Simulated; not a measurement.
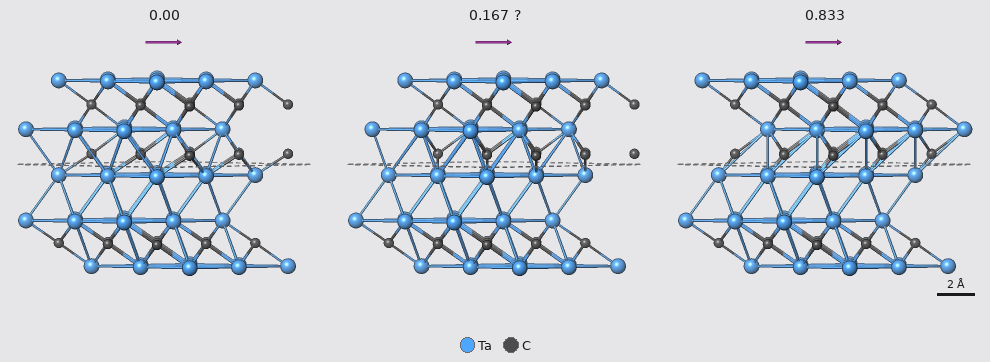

Solid Ta4C3 (R3m): the crystal above a cut along the (0 0 −1) plane of the conventional cell (between a plane of Ta below and one of C above, 1.17 Å apart) is slid rigidly by fractions of an in-plane lattice vector 5.38 Å long (a generalised stacking fault). One cut stands in each cell, which starts 10.2 Å high; nothing is relaxed, and the dashed outline marks the cut, the arrow on top the direction of slip. The picture is a ball-and-stick view of the layers on both sides of the cut, seen from the side, nearly along the cut plane.

Theory: DFT PBEsol, scalar-relativistic, plane waves, PAW. Settings: plane-wave cutoff 420 eV; k-point mesh 14 × 14 × 4; occupations gaussian; smearing width 0.15 eV; no spin polarisation. Energies (free energies at the smearing named) are counted from the relaxed crystal.

```csv
slip (fraction of the lattice vector),γ (mJ/m²)
0.0000,0
0.0833,1415
0.1667,?
0.2500,4145
0.3333,3745
0.4167,5555
0.5000,15769
0.5833,36566
0.8333,14511
```

Fill in the missing row.

A straight line between the two neighbours gives 2781 mJ/m². A cubic through the four nearest rows (0.0000, 0.0833, 0.2500, 0.3333) gives, with Lagrange weights, (−0.1667)(0) + (0.6664)(1415) + (0.6672)(4145) + (−0.1669)(3745) = 3083 mJ/m². The calculation gives 3736 mJ/m², so the cubic is 653 mJ/m² too low and the straight line 955 mJ/m² too low, as the curve bends downwards here.

The whole profile:

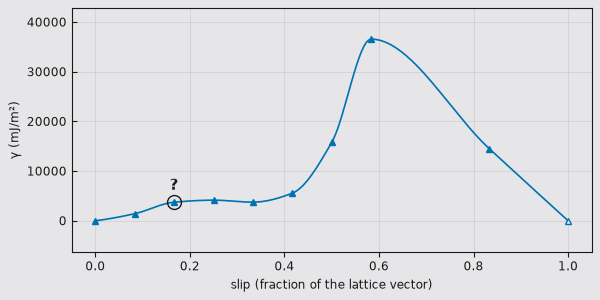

Time and hardware: 9 of the runs behind this (PBEsol single point; inputs of 7 atoms) needed 15 to 22 s of wall time each (median 15 s), on 2 threads of Intel Xeon Platinum 8581C (Emerald Rapids). Launch command: `dft run input.yaml --threads 2 --pin off --max-ram 5120MiB --backend cpu --events-out ev --progress --plain --runs-dir out`. The hosts were shared with other jobs. The program was a development build.
